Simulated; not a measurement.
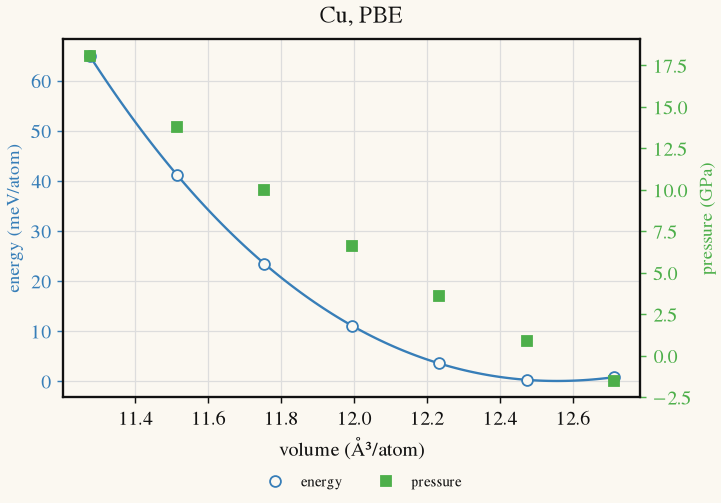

**Figure.** Energy and pressure against volume for Cu, space group Cmcm (No. 63).

A third-order Birch–Murnaghan fit gives V0 = 12.56 Å³/atom, B0 = 128 GPa and B′ = 5.0. The energy is 64.96 meV/atom at volume 11.27 Å³/atom and 0.76 meV/atom at 12.71 Å³/atom; the lowest computed point is at volume 12.47 Å³/atom (0.23 meV/atom), in a single well. The pressure falls from 18.08 GPa at volume 11.27 Å³/atom to −1.53 GPa at 12.71 Å³/atom, and changes sign near 12.56 Å³/atom.

Computed with an electronic-structure code: all-electron LAPW DFT, no spin polarisation; energies at scaled volumes of the given cell, shape and fractions fixed, counted from the fit's minimum, third-order Birch-Murnaghan fit. Level: PBE.

```csv
setting,value
k mesh,11×11×11
occupations,Fermi–Dirac
smearing width,0.05 eV
potentials,"all electron LAPW, scalar relativistic"
program settings,basis error eV/atom 0.0005
```

Cell as given: a = 4.159 Å, b = 4.159 Å, c = 2.475 Å, α = 90.00°, β = 90.00°, γ = 145.93°; 2 atoms.

Keep in mind: the atomic fractions, and in a volume scan the shape, are frozen while scaling, which makes layered, chain and framework solids too stiff.

The PBE equation of state behind this (2 atoms in its input) took 7 min of wall time on one thread of Arm Neoverse V1. The host was shared, so the time is rough. The program was a development build.
